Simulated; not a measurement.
Run report: MgO₂, geometry relaxation (part 1 of 3)

System: MgO₂ (12 atoms in the cell).
Method: DFT, PBE, plane waves, PAW, no spin polarisation.

The structure derives from a Materials Project entry. The run did not end well.

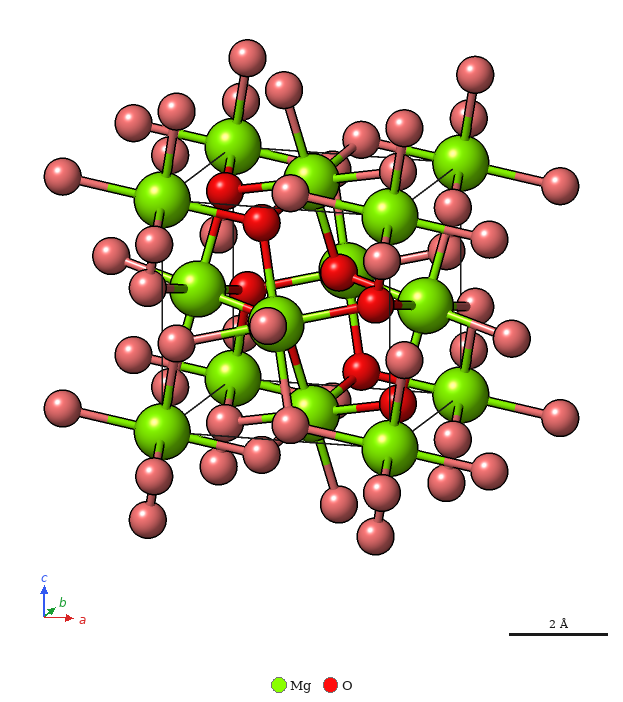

*The starting structure (ball-and-stick view of the cell of the calculation, seen slightly off an axis; neighbours outside the cell are drawn fainter).*

### Input
```yaml
crystal:
  lattice:
    - [4.8828997092, 0.0, 0.0]
    - [0.0, 4.8828997092, 0.0]
    - [0.0, 0.0, 4.8828997092]
  atoms:
    - { symbol: Mg, position: [0.0, 0.5, 0.5] }
    - { symbol: Mg, position: [0.5, 0.5, 0.0] }
    - { symbol: Mg, position: [0.5, 0.0, 0.5] }
    - { symbol: Mg, position: [0.0, 0.0, 0.0] }
    - { symbol: O, position: [0.4080434976, 0.0919565024, 0.9080434976] }
    - { symbol: O, position: [0.0919565024, 0.9080434976, 0.4080434976] }
    - { symbol: O, position: [0.9080434976, 0.4080434976, 0.0919565024] }
    - { symbol: O, position: [0.5919565024, 0.5919565024, 0.5919565024] }
    - { symbol: O, position: [0.4080434976, 0.4080434976, 0.4080434976] }
    - { symbol: O, position: [0.0919565024, 0.5919565024, 0.9080434976] }
    - { symbol: O, position: [0.9080434976, 0.0919565024, 0.5919565024] }
    - { symbol: O, position: [0.5919565024, 0.9080434976, 0.0919565024] }
basis:
  ecutwfc: 240.0
kpoints:
  mp_grid: { grid: [6, 6, 6] }
hamiltonian:
  xc: pbe
scf:
  occupations: { method: fixed }
output:
  forces: true
  stress: true
  eigenvalues: true
relax:
  adjacent_minimum: "off"
  f_tol: 0.001
  max_steps: 60
  cell: { stress_tol: 0.01 }
```

Run as:
```bash
dft run input.yaml --threads 1 --pin off --max-ram 2560MiB --backend cpu --events-out ev --progress --plain --runs-dir out
```

### The program's output
```
Warning: basis.ecutwfc = 240 eV is below the records' recommended 420 eV, and the density's cutoff is lower with it unless basis.ecutrho_ratio is high enough to keep the records' density cutoff: compare with a run at a higher cutoff
Engine: dft, x86_64-unknown-linux-gnu
Pseudopotentials: kind: paw
Pseudopotential: Mg, paw, valence charge 10, recommended cutoff 420 eV (normal), Mg.paw
Pseudopotential: O, paw, valence charge 6, recommended cutoff 420 eV (normal), O.paw
Functional definition: PBE
  parameter kappa = 0.804
  parameter beta = 0.06672455060314922
  exchange = pbe_x(kappa = kappa, mu = beta*pi^2/3)
  correlation = pbe_c(beta = beta)
Crystal: 12 atoms, lattice volume = 116.422 Å³
Basis set: ecut = 240 eV, 1021 PW (Γ), exchange–correlation on 50×50×50 points (8 copies of the dense FFT grid, shifted against one another)
Bands: 56, of which v1, the nominal top of the filled ones, is band 44 counted from 1 (43 counted from 0)
Symmetry: 24 space group operations
Space group: Pa-3 (ITA 205), of the structure as read, at distance tolerance 4.9e-5 Å
k-points: 24 of 216
Non-local potential: Mg, projectors of the file, l = 0: 3, l = 1: 2, l = 2: 1
Non-local potential: O, projectors of the file, l = 0: 2, l = 1: 2, l = 2: 1
PAW form: soft (Blöchl's): semilocal exchange-correlation on the pseudo side does not see the compensation charge
PAW one-centre angular grid: Mg, 110 points (default); XC on 64 Gauss nodes
PAW one-centre angular grid: O, 110 points (default); XC on 64 Gauss nodes
Initial density: superposition of atomic densities (neutral atoms: chi_scale 0, normalization atom), corrected by the library's trained network
Initial wavefunctions: pseudopotential atomic-orbital guess
Functional: x = pbe(κ = 0.804, μ = 0.2195149727645171), c = pbe(β = 0.06672455060314922)
SCF iter   1: F=—  HF=-12215.583263 eV  |F-HF|=—  |Δ(HF+E_count)|=         —  Δρ=7.38e-2  dr2=2.10e0  ethr=1.77e-3  ⟨swp⟩=4.0  Hψ=4665  notcnv=0  defer=193
preconditioner: auto → Resta (q_TF=auto, 2.604 Å⁻¹)  ε∞=3.8  [insulator: Δε(μ)=3.402 eV  Ē_g=15.466 eV  n_scr=32 (ndim 8)  ℏωp=25.8 eV  f_vac=0.003  ε∞_Penn≈3.8]
SCF iter   2: F=—  HF=-12214.920173 eV  |F-HF|=—  |Δ(HF+E_count)|=   6.63e-1  Δρ=2.50e-2  dr2=1.28e-1  ethr=1.77e-3  ⟨swp⟩=2.0  Hψ=2318  notcnv=0  defer=192
SCF iter   3: F=—  HF=-12214.957525 eV  |F-HF|=—  |Δ(HF+E_count)|=   3.74e-2  Δρ=8.97e-3  dr2=2.31e-2  ethr=1.46e-4  ⟨swp⟩=2.0  Hψ=1745  notcnv=0  defer=227
SCF iter   4: F=—  HF=-12214.967745 eV  |F-HF|=—  |Δ(HF+E_count)|=   1.02e-2  Δρ=4.57e-4  dr2=8.82e-5  ethr=2.63e-5  ⟨swp⟩=2.0  Hψ=1692  notcnv=0  defer=230
SCF iter   5: F=—  HF=-12214.967807 eV  |F-HF|=—  |Δ(HF+E_count)|=   6.16e-5  Δρ=8.26e-5  dr2=4.65e-6  ethr=1.00e-7  ⟨swp⟩=2.0  Hψ=2239  notcnv=0  defer=188
SCF iter   6: F=—  HF=-12214.967810 eV  |F-HF|=—  |Δ(HF+E_count)|=   3.44e-6  Δρ=1.40e-5  dr2=2.62e-7  ethr=5.29e-9  ⟨swp⟩=2.3  Hψ=1693  notcnv=0  defer=188
SCF iter   7: F=-12214.967810 eV  HF=-12214.967810 eV  |F-HF|=3.93e-9  |Δ(HF+E_count)|=   1.19e-7  Δρ=2.45e-6  dr2=5.06e-9  ethr=1.14e-10  ⟨swp⟩=11.2  Hψ=5949  notcnv=0
SCF 1 converged in 7 iterations: F = -12214.967810 eV  dr2 = 5.06e-9
  greatest PAW one-centre occupation: 1.004 electrons in one spin orbital (limit 2), on the Mg atom at site 3 (counted from 0), in its partial waves of l = 1
relax step   1: F+E_penalty+E_count = -12214.96781043 eV  Δ(F+E_penalty+E_count) = +0.000e0 eV  max|allowed force component| = 2.323e-4 eV/Å  Δτ_max = 0.0000 Å  P = +0.033 GPa  Ω = 116.422 Å³  (7 SCF iters, dr2 threshold 1.00e-7 eV, accepted)
Crystal: 12 atoms, lattice volume = 116.435 Å³
Initial density: handed on by an earlier stage of this run
Initial wavefunctions: those handed on with the density
iter 1 solved again at ethr=5.04e-10 eV; its pass at ethr=3.10e-3 eV (dr2=4.44e-7 eV) is discarded
SCF iter   1: F=—  HF=-12214.957961 eV  |F-HF|=—  |Δ(HF+E_count)|=         —  Δρ=2.69e-5  dr2=4.26e-7  ethr=5.04e-10  ⟨swp⟩=2.2  Hψ=4388  notcnv=0
preconditioner: auto → Resta (q_TF=auto, 2.604 Å⁻¹)  ε∞=3.7  [insulator: Δε(μ)=3.372 eV  Ē_g=15.542 eV  n_scr=32 (ndim 8)  ℏωp=25.8 eV  f_vac=0.002  ε∞_Penn≈3.7]
SCF iter   2: F=—  HF=-12214.957998 eV  |F-HF|=—  |Δ(HF+E_count)|=   3.73e-5  Δρ=1.03e-5  dr2=8.17e-8  ethr=4.84e-10  ⟨swp⟩=2.0  Hψ=1824  notcnv=0
SCF iter   3: F=—  HF=-12214.957998 eV  |F-HF|=—  |Δ(HF+E_count)|=   1.27e-8  Δρ=2.95e-6  dr2=9.62e-9  ethr=9.28e-11  ⟨swp⟩=3.0  Hψ=2404  notcnv=0
SCF iter   4: F=-12214.957998 eV  HF=-12214.957998 eV  |F-HF|=2.35e-10  |Δ(HF+E_count)|=   1.62e-9  Δρ=6.44e-7  dr2=5.11e-10  ethr=3.18e-12  ⟨swp⟩=4.2  Hψ=4340  notcnv=0
SCF 2 converged in 4 iterations: F = -12214.957998 eV  dr2 = 5.11e-10
  greatest PAW one-centre occupation: 1.004 electrons in one spin orbital (limit 2), on the Mg atom at site 1 (counted from 0), in its partial waves of l = 1
relax step   2: F+E_penalty+E_count = -12214.95799842 eV  Δ(F+E_penalty+E_count) = +9.812e-3 eV  max|allowed force component| = 4.739e-4 eV/Å  Δτ_max = 0.0000 Å  P = -0.027 GPa  Ω = 116.435 Å³  energy of the carried Pulay correction = -9.812e-3 eV  (4 SCF iters, dr2 threshold 2.80e-9 eV, accepted)
[... from here on the SCF iterations and repeated set-up lines of each step are left out, up to the last step ...]
SCF 3 converged in 3 iterations: F = -12214.962485 eV  dr2 = 9.61e-10
relax step   3: F+E_penalty+E_count = -12214.96248548 eV  Δ(F+E_penalty+E_count) = -4.487e-3 eV  max|allowed force component| = 1.630e-4 eV/Å  Δτ_max = 0.0000 Å  P = +0.000 GPa  Ω = 116.429 Å³  energy of the carried Pulay correction = -5.326e-3 eV  (3 SCF iters, dr2 threshold 1.88e-9 eV, accepted)
SCF 4 converged in 5 iterations: F = -12214.962485 eV  dr2 = 1.56e-12
relax step   4: F+E_penalty+E_count = -12214.96248548 eV  Δ(F+E_penalty+E_count) = -1.073e-10 eV  max|allowed force component| = 1.673e-4 eV/Å  Δτ_max = 0.0000 Å  P = +0.034 GPa  Ω = 116.429 Å³  stress off target by 3.43e-2 GPa  SCF on the basis re-selected at this cell (its energy is not comparable with the rows above)  (5 SCF iters)
SCF 5 converged in 3 iterations: F = -12214.957146 eV  dr2 = 2.25e-9
relax step   5: F+E_penalty+E_count = -12214.95714604 eV  Δ(F+E_penalty+E_count) = +5.339e-3 eV  max|allowed force component| = 2.427e-4 eV/Å  Δτ_max = 0.0000 Å  P = +0.001 GPa  Ω = 116.436 Å³  energy of the carried Pulay correction = -5.340e-3 eV  (3 SCF iters, dr2 threshold 2.94e-9 eV, accepted)
SCF 6 converged in 5 iterations: F = -12214.957146 eV  dr2 = 1.44e-12
relax step   6: F+E_penalty+E_count = -12214.95714604 eV  Δ(F+E_penalty+E_count) = -2.674e-10 eV  max|allowed force component| = 2.409e-4 eV/Å  Δτ_max = 0.0000 Å  P = +0.035 GPa  Ω = 116.436 Å³  stress off target by 3.55e-2 GPa  SCF on the basis re-selected at this cell (its energy is not comparable with the rows above)  (5 SCF iters)
SCF 7 converged in 3 iterations: F = -12214.951484 eV  dr2 = 2.92e-9
relax step   7: F+E_penalty+E_count = -12214.95148375 eV  Δ(F+E_penalty+E_count) = +5.662e-3 eV  max|allowed force component| = 5.105e-5 eV/Å  Δτ_max = 0.0000 Å  P = +0.000 GPa  Ω = 116.444 Å³  energy of the carried Pulay correction = -5.663e-3 eV  (3 SCF iters, dr2 threshold 3.15e-9 eV, accepted)
SCF 8 converged in 5 iterations: F = -12214.951484 eV  dr2 = 1.26e-12
relax step   8: F+E_penalty+E_count = -12214.95148375 eV  Δ(F+E_penalty+E_count) = -4.020e-10 eV  max|allowed force component| = 5.205e-5 eV/Å  Δτ_max = 0.0000 Å  P = +0.036 GPa  Ω = 116.444 Å³  stress off target by 3.59e-2 GPa  SCF on the basis re-selected at this cell (its energy is not comparable with the rows above)  (5 SCF iters)
SCF 9 converged in 3 iterations: F = -12214.945738 eV  dr2 = 2.87e-9
relax step   9: F+E_penalty+E_count = -12214.94573813 eV  Δ(F+E_penalty+E_count) = +5.746e-3 eV  max|allowed force component| = 4.925e-5 eV/Å  Δτ_max = 0.0000 Å  P = +0.000 GPa  Ω = 116.452 Å³  energy of the carried Pulay correction = -5.746e-3 eV  (3 SCF iters, dr2 threshold 3.22e-9 eV, accepted)
SCF 10 converged in 5 iterations: F = -12214.945738 eV  dr2 = 1.28e-12
relax step  10: F+E_penalty+E_count = -12214.94573813 eV  Δ(F+E_penalty+E_count) = -3.729e-10 eV  max|allowed force component| = 4.926e-5 eV/Å  Δτ_max = 0.0000 Å  P = +0.037 GPa  Ω = 116.452 Å³  stress off target by 3.66e-2 GPa  SCF on the basis re-selected at this cell (its energy is not comparable with the rows above)  (5 SCF iters)
SCF 11 converged in 3 iterations: F = -12214.939862 eV  dr2 = 2.85e-9
relax step  11: F+E_penalty+E_count = -12214.93986184 eV  Δ(F+E_penalty+E_count) = +5.876e-3 eV  max|allowed force component| = 5.181e-5 eV/Å  Δτ_max = 0.0000 Å  P = +0.000 GPa  Ω = 116.460 Å³  energy of the carried Pulay correction = -5.877e-3 eV  (3 SCF iters, dr2 threshold 3.35e-9 eV, accepted)
SCF 12 converged in 5 iterations: F = -12214.939862 eV  dr2 = 1.39e-12
relax step  12: F+E_penalty+E_count = -12214.93986184 eV  Δ(F+E_penalty+E_count) = -3.565e-10 eV  max|allowed force component| = 5.293e-5 eV/Å  Δτ_max = 0.0000 Å  P = +0.038 GPa  Ω = 116.460 Å³  stress off target by 3.77e-2 GPa  SCF on the basis re-selected at this cell (its energy is not comparable with the rows above)  (5 SCF iters)
SCF 13 converged in 3 iterations: F = -12214.933806 eV  dr2 = 2.97e-9
relax step  13: F+E_penalty+E_count = -12214.93380551 eV  Δ(F+E_penalty+E_count) = +6.056e-3 eV  max|allowed force component| = 1.802e-5 eV/Å  Δτ_max = 0.0000 Å  P = -0.000 GPa  Ω = 116.468 Å³  energy of the carried Pulay correction = -6.057e-3 eV  (3 SCF iters, dr2 threshold 3.55e-9 eV, accepted)
SCF 14 converged in 5 iterations: F = -12214.933806 eV  dr2 = 1.44e-12
relax step  14: F+E_penalty+E_count = -12214.93380551 eV  Δ(F+E_penalty+E_count) = -3.656e-10 eV  max|allowed force component| = 1.954e-5 eV/Å  Δτ_max = 0.0000 Å  P = +0.039 GPa  Ω = 116.468 Å³  stress off target by 3.89e-2 GPa  SCF on the basis re-selected at this cell (its energy is not comparable with the rows above)  (5 SCF iters)
SCF 15 converged in 3 iterations: F = -12214.927554 eV  dr2 = 3.17e-9
relax step  15: F+E_penalty+E_count = -12214.92755357 eV  Δ(F+E_penalty+E_count) = +6.252e-3 eV  max|allowed force component| = 5.740e-6 eV/Å  Δτ_max = 0.0000 Å  P = +0.000 GPa  Ω = 116.476 Å³  energy of the carried Pulay correction = -6.253e-3 eV  (3 SCF iters, dr2 threshold 3.78e-9 eV, accepted)
SCF 16 converged in 7 iterations: F = -12215.141088 eV  dr2 = 3.73e-13
relax step  16: F+E_penalty+E_count = -12215.14108778 eV  Δ(F+E_penalty+E_count) = -2.135e-1 eV  max|allowed force component| = 1.060e-2 eV/Å  Δτ_max = 0.0000 Å  P = -0.288 GPa  Ω = 116.476 Å³  stress off target by 2.88e-1 GPa  SCF on the basis re-selected at this cell (its energy is not comparable with the rows above)  (7 SCF iters)
SCF 17 converged in 4 iterations: F = -12215.186013 eV  dr2 = 1.28e-8
relax step  17: F+E_penalty+E_count = -12215.18601289 eV  Δ(F+E_penalty+E_count) = -4.493e-2 eV  max|allowed force component| = 8.483e-5 eV/Å  Δτ_max = 0.0003 Å  P = -0.001 GPa  Ω = 116.415 Å³  energy of the carried Pulay correction = +4.485e-2 eV  (4 SCF iters, dr2 threshold 2.07e-7 eV, accepted)
SCF 18 converged in 7 iterations: F = -12214.972817 eV  dr2 = 3.42e-13
relax step  18: F+E_penalty+E_count = -12214.97281678 eV  Δ(F+E_penalty+E_count) = +2.132e-1 eV  max|allowed force component| = 1.051e-2 eV/Å  Δτ_max = 0.0000 Å  P = +0.066 GPa  Ω = 116.415 Å³  stress off target by 6.60e-2 GPa  SCF on the basis re-selected at this cell (its energy is not comparable with the rows above)  (7 SCF iters)
SCF 19 converged in 4 iterations: F = -12214.963108 eV  dr2 = 1.35e-9
relax step  19: F+E_penalty+E_count = -12214.96310751 eV  Δ(F+E_penalty+E_count) = +9.709e-3 eV  max|allowed force component| = 2.883e-5 eV/Å  Δτ_max = 0.0003 Å  P = -0.000 GPa  Ω = 116.428 Å³  energy of the carried Pulay correction = -9.736e-3 eV  (4 SCF iters, dr2 threshold 1.09e-8 eV, accepted)
SCF 20 converged in 4 iterations: F = -12214.963108 eV  dr2 = 4.05e-12
relax step  20: F+E_penalty+E_count = -12214.96310751 eV  Δ(F+E_penalty+E_count) = -1.637e-10 eV  max|allowed force component| = 3.780e-5 eV/Å  Δτ_max = 0.0000 Å  P = +0.034 GPa  Ω = 116.428 Å³  stress off target by 3.38e-2 GPa  SCF on the basis re-selected at this cell (its energy is not comparable with the rows above)  (4 SCF iters)
SCF 21 converged in 3 iterations: F = -12214.957638 eV  dr2 = 2.46e-9
relax step  21: F+E_penalty+E_count = -12214.95763767 eV  Δ(F+E_penalty+E_count) = +5.470e-3 eV  max|allowed force component| = 5.516e-5 eV/Å  Δτ_max = 0.0000 Å  P = +0.009 GPa  Ω = 116.435 Å³  energy of the carried Pulay correction = -5.471e-3 eV  (3 SCF iters, dr2 threshold 2.85e-9 eV, accepted)
SCF 22 converged in 5 iterations: F = -12214.957638 eV  dr2 = 1.41e-12
relax step  22: F+E_penalty+E_count = -12214.95763767 eV  Δ(F+E_penalty+E_count) = -3.074e-10 eV  max|allowed force component| = 5.387e-5 eV/Å  Δτ_max = 0.0000 Å  P = +0.035 GPa  Ω = 116.435 Å³  stress off target by 3.48e-2 GPa  SCF on the basis re-selected at this cell (its energy is not comparable with the rows above)  (5 SCF iters)
SCF 23 converged in 4 iterations: F = -12214.951110 eV  dr2 = 2.01e-10
relax step  23: F+E_penalty+E_count = -12214.95110955 eV  Δ(F+E_penalty+E_count) = +6.528e-3 eV  max|allowed force component| = 4.592e-5 eV/Å  Δτ_max = 0.0000 Å  P = -0.006 GPa  Ω = 116.444 Å³  energy of the carried Pulay correction = -6.529e-3 eV  (4 SCF iters, dr2 threshold 3.03e-9 eV, accepted)
SCF 24 converged in 4 iterations: F = -12214.951110 eV  dr2 = 1.40e-12
relax step  24: F+E_penalty+E_count = -12214.95110955 eV  Δ(F+E_penalty+E_count) = -2.365e-11 eV  max|allowed force component| = 4.397e-5 eV/Å  Δτ_max = 0.0000 Å  P = +0.036 GPa  Ω = 116.444 Å³  stress off target by 3.57e-2 GPa  SCF on the basis re-selected at this cell (its energy is not comparable with the rows above)  (4 SCF iters)
SCF 25 converged in 3 iterations: F = -12214.944930 eV  dr2 = 2.99e-9
relax step  25: F+E_penalty+E_count = -12214.94492955 eV  Δ(F+E_penalty+E_count) = +6.180e-3 eV  max|allowed force component| = 6.171e-5 eV/Å  Δτ_max = 0.0000 Å  P = -0.003 GPa  Ω = 116.453 Å³  energy of the carried Pulay correction = -6.181e-3 eV  (3 SCF iters, dr2 threshold 3.18e-9 eV, accepted)
SCF 26 converged in 5 iterations: F = -12214.944930 eV  dr2 = 1.45e-12
relax step  26: F+E_penalty+E_count = -12214.94492955 eV  Δ(F+E_penalty+E_count) = -3.420e-10 eV  max|allowed force component| = 5.945e-5 eV/Å  Δτ_max = 0.0000 Å  P = +0.037 GPa  Ω = 116.453 Å³  stress off target by 3.71e-2 GPa  SCF on the basis re-selected at this cell (its energy is not comparable with the rows above)  (5 SCF iters)
SCF 27 converged in 3 iterations: F = -12214.938974 eV  dr2 = 3.01e-9
relax step  27: F+E_penalty+E_count = -12214.93897374 eV  Δ(F+E_penalty+E_count) = +5.956e-3 eV  max|allowed force component| = 6.620e-7 eV/Å  Δτ_max = 0.0000 Å  P = -0.000 GPa  Ω = 116.461 Å³  energy of the carried Pulay correction = -5.957e-3 eV  (3 SCF iters, dr2 threshold 3.44e-9 eV, accepted)
SCF 28 converged in 5 iterations: F = -12214.938974 eV  dr2 = 1.31e-12
relax step  28: F+E_penalty+E_count = -12214.93897374 eV  Δ(F+E_penalty+E_count) = -3.965e-10 eV  max|allowed force component| = 1.190e-6 eV/Å  Δτ_max = 0.0000 Å  P = +0.038 GPa  Ω = 116.461 Å³  stress off target by 3.80e-2 GPa  SCF on the basis re-selected at this cell (its energy is not comparable with the rows above)  (5 SCF iters)
SCF 29 converged in 3 iterations: F = -12214.932868 eV  dr2 = 3.07e-9
relax step  29: F+E_penalty+E_count = -12214.93286817 eV  Δ(F+E_penalty+E_count) = +6.106e-3 eV  max|allowed force component| = 9.727e-7 eV/Å  Δτ_max = 0.0000 Å  P = -0.000 GPa  Ω = 116.469 Å³  energy of the carried Pulay correction = -6.107e-3 eV  (3 SCF iters, dr2 threshold 3.61e-9 eV, accepted)
SCF 30 converged in 5 iterations: F = -12214.932868 eV  dr2 = 1.41e-12
relax step  30: F+E_penalty+E_count = -12214.93286817 eV  Δ(F+E_penalty+E_count) = -3.874e-10 eV  max|allowed force component| = 2.210e-7 eV/Å  Δτ_max = 0.0000 Å  P = +0.039 GPa  Ω = 116.469 Å³  stress off target by 3.91e-2 GPa  SCF on the basis re-selected at this cell (its energy is not comparable with the rows above)  (5 SCF iters)
SCF 31 converged in 3 iterations: F = -12214.926579 eV  dr2 = 3.25e-9
relax step  31: F+E_penalty+E_count = -12214.92657923 eV  Δ(F+E_penalty+E_count) = +6.289e-3 eV  max|allowed force component| = 6.888e-7 eV/Å  Δτ_max = 0.0000 Å  P = -0.000 GPa  Ω = 116.478 Å³  energy of the carried Pulay correction = -6.290e-3 eV  (3 SCF iters, dr2 threshold 3.83e-9 eV, accepted)
SCF 32 converged in 7 iterations: F = -12215.140122 eV  dr2 = 3.66e-13
relax step  32: F+E_penalty+E_count = -12215.14012173 eV  Δ(F+E_penalty+E_count) = -2.135e-1 eV  max|allowed force component| = 1.060e-2 eV/Å  Δτ_max = 0.0000 Å  P = -0.288 GPa  Ω = 116.478 Å³  stress off target by 2.88e-1 GPa  SCF on the basis re-selected at this cell (its energy is not comparable with the rows above)  (7 SCF iters)
SCF 33 converged in 4 iterations: F = -12215.185003 eV  dr2 = 1.13e-8
relax step  33: F+E_penalty+E_count = -12215.18500273 eV  Δ(F+E_penalty+E_count) = -4.488e-2 eV  max|allowed force component| = 3.883e-3 eV/Å  Δτ_max = 0.0002 Å  P = -0.003 GPa  Ω = 116.416 Å³  energy of the carried Pulay correction = +4.481e-2 eV  (4 SCF iters, dr2 threshold 2.07e-7 eV, accepted)
SCF 34 converged in 4 iterations: F = -12215.185251 eV  dr2 = 2.10e-10
relax step  34: F+E_penalty+E_count = -12215.18525137 eV  Δ(F+E_penalty+E_count) = -2.486e-4 eV  max|allowed force component| = 4.473e-5 eV/Å  Δτ_max = 0.0001 Å  P = +0.000 GPa  Ω = 116.416 Å³  energy of the carried Pulay correction = +4.505e-2 eV  (4 SCF iters, dr2 threshold 9.42e-10 eV, accepted)
SCF 35 converged in 7 iterations: F = -12214.972048 eV  dr2 = 3.91e-13
relax step  35: F+E_penalty+E_count = -12214.97204845 eV  Δ(F+E_penalty+E_count) = +2.132e-1 eV  max|allowed force component| = 1.056e-2 eV/Å  Δτ_max = 0.0000 Å  P = +0.066 GPa  Ω = 116.416 Å³  stress off target by 6.63e-2 GPa  SCF on the basis re-selected at this cell (its energy is not comparable with the rows above)  (7 SCF iters)
SCF 36 converged in 4 iterations: F = -12214.962510 eV  dr2 = 1.35e-9
```

Timing: the PBE cell relaxation behind this (12 atoms in its input) lasted 8.8 min of wall time on one thread of AMD EPYC (Zen 3), with a peak memory of 0.35 GiB. The host was shared, and the program was a development build.
